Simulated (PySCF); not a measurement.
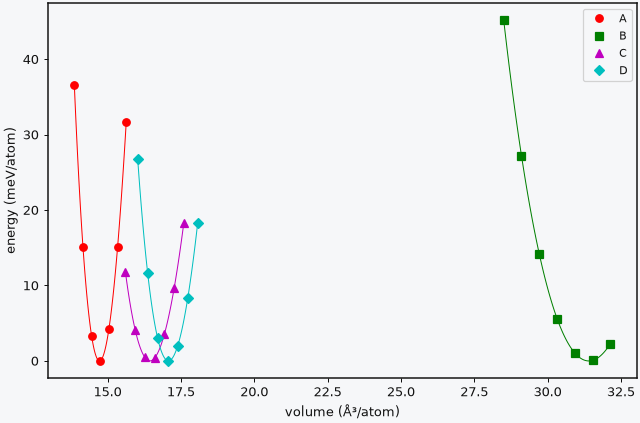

Plotted: energy against volume, with one curve for each element, for Ag, Al, Pb and Pd (all in space group Fm-3m (No. 225)). The labels are replaced by letters.

Method: periodic DFT in Gaussian orbitals, no spin polarisation; energies at scaled volumes of the given cell, shape and fractions fixed, counted from the fit's minimum, third-order Birch-Murnaghan fit (PySCF 2.14.0). Level: PBEsol.

- occupations: Fermi–Dirac
- smearing width: 0.05 eV
- potentials: DZVP MOLOPT SR/GTH PBE

**Which letter stands for which compound?**

A: Pd; B: Pb; C: Al; D: Ag.

Note: coarse k mesh (Pd, Al, Ag); spin-orbit coupling left out, heavy elements (Pb).

Timing: 4 timed runs behind this took 1.7 to 3.7 min of wall time each, on 4 threads of various AMD EPYC, Arm Neoverse and Intel Xeon processors. The hosts were shared, so the times are rough.
